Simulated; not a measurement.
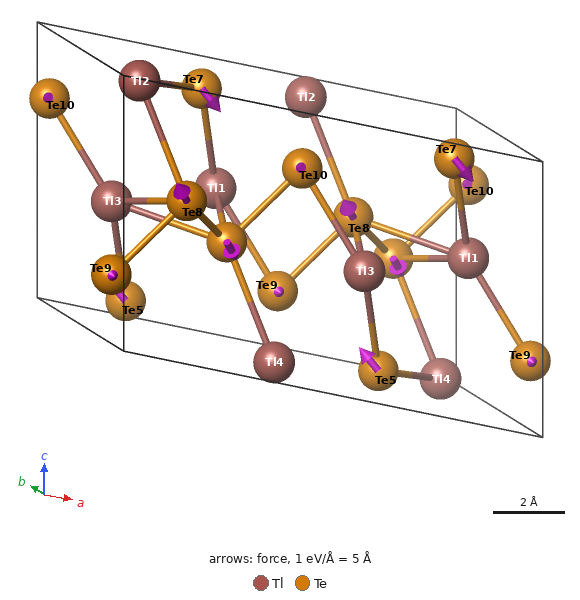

Starting geometry of solid Tl₂Te₃ (built on the database_15 type) with the computed forces as purple arrows. The picture is a ball-and-stick view of the conventional cell (2 times the calculation's cell), seen slightly off an axis. Lengths and directions refer to the drawn axes.

Case: structure listed in a database for this formula (C2/c, No. 15).

Computed with an electronic-structure code, DFT PBE, scalar-relativistic, plane waves, PAW. (plane-wave cutoff 420 eV; k-point mesh 6 × 6 × 4; occupations gaussian; smearing width 0.02 eV; no spin polarisation; cell and atoms relaxed; force threshold 0.01 eV/Å; at most 80 steps)

What follows when this structure is relaxed?

Answer. It isn't relaxed: the largest force vector, on Te atoms, is 0.17 eV/Å. The final displacements follow the starting forces only in part (cosine between the two patterns 0.33). The largest moves relative to the cell, 0.064 Å, are those of Tl atoms. Largest moves by element: Tl 0.064 Å, Te 0.050 Å. Cell: a 13.428 → 13.419 Å (−0.1 %), b 6.644 → 6.640 Å (−0.1 %), c 8.123 → 8.197 Å (+0.9 %), β 106.3° → 104.9°. Volume +1.5 %. Near-neighbour distances that change, for instance: Te–Tl 3.431 → 3.487 Å, Te–Te 2.829 → 2.874 Å, Te–Tl 3.690 → 3.652 Å, Te–Te 3.035 → 3.056 Å. The space group stays C2/c (No. 15). After 6 accepted moves (7 points after the start) the energy has fallen by 1.9 meV per atom. The largest force component goes from 0.12 to 0.0024 eV/Å. The pressure goes from 0.46 to 0.00 GPa. At 1 point the geometry stayed and the basis and grid were re-selected for the new cell (energy shift of 0.1 meV per atom at most each time).

Time and hardware: the PBE cell relaxation behind this (10 atoms in its input) took 3 min of wall time on 4 threads of Arm Neoverse V2, with a peak memory of 1.6 GiB. Launch command: `dft run input.yaml --threads 4 --pin off --max-ram 10240MiB --backend cpu --events-out ev --progress --plain --runs-dir out`. The host was shared with other jobs. The program was a development build.
